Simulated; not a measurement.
This input was run:

```
crystal:
  lattice:
    - [3.1413891214, 0.0, 0.0]
    - [0.0, 3.1413891214, 0.0]
    - [0.0, 0.0, 3.1413891214]
  atoms:
    - { symbol: Mg, position: [0.0, 0.0, 0.0] }
    - { symbol: Pd, position: [0.5, 0.5, 0.5] }
basis:
  ecutwfc: 420
kpoints:
  mp_grid: { grid: [14, 14, 14] }
  band_path:
    path:
      - [[0.0, 0.0, 0.0], [0.0, 0.5, 0.0], [0.5, 0.5, 0.0], [0.0, 0.0, 0.0], [0.5, 0.5, 0.5], [0.0, 0.5, 0.0]]
      - [[0.5, 0.5, 0.5], [0.5, 0.5, 0.0]]
    npoints: 14
hamiltonian:
  xc: pbesol
scf:
  occupations: { method: gaussian, width: 0.1 }
  n_extra_bands: 6
output:
  forces: true
  stress: true
  eigenvalues: true
  populations: true
  dos: { projected: true, de: 0.02, nscf_kmesh: { grid: [21, 21, 21] } }
  bader: true
  write_density: true
  write_potential: true
  elf: true
  volumetric_format: npy
```

Run as:
```bash
dft run input.yaml --threads 1 --pin off --max-ram 2560MiB --backend cpu --events-out ev --progress --plain --runs-dir out
```

What will the band structure and density of states look like? The path is Γ–X–M–Γ–R–X|R–M.

A metal: 2 bands cross the Fermi level along this path. Bands cross the Fermi level on Γ–X, M–Γ, Γ–R, R–X and R–M, and not on X–M. The density of states at the Fermi level isn't well fixed here: it changes fast, and within 0.3 eV it runs from 0.3 to 0.97 per eV and cell.

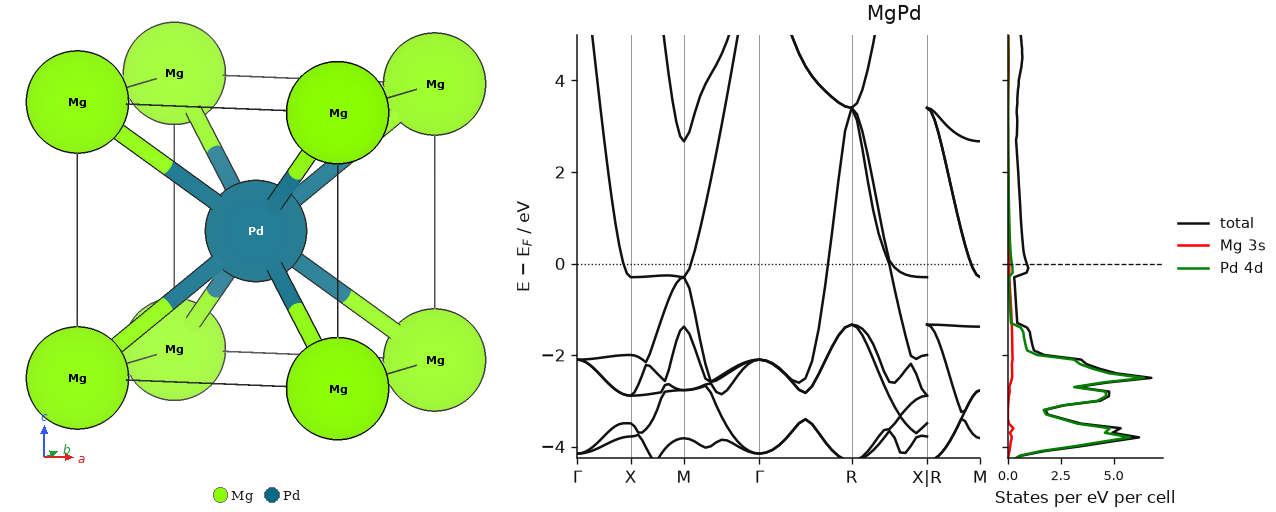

Band structure and density of states, beside the structure. Energies are counted from the Fermi level. The partial curves are projected on Löwdin-orthogonalised atomic shells; they sum to less than the total at higher energies, where shells without a projector contribute.

Run time: the PBEsol single point behind this (2 atoms in its input) took 17 s of wall time on one thread of Arm Neoverse V1, with a peak memory of 0.35 GiB. The host was shared with other jobs. The program was a development build.
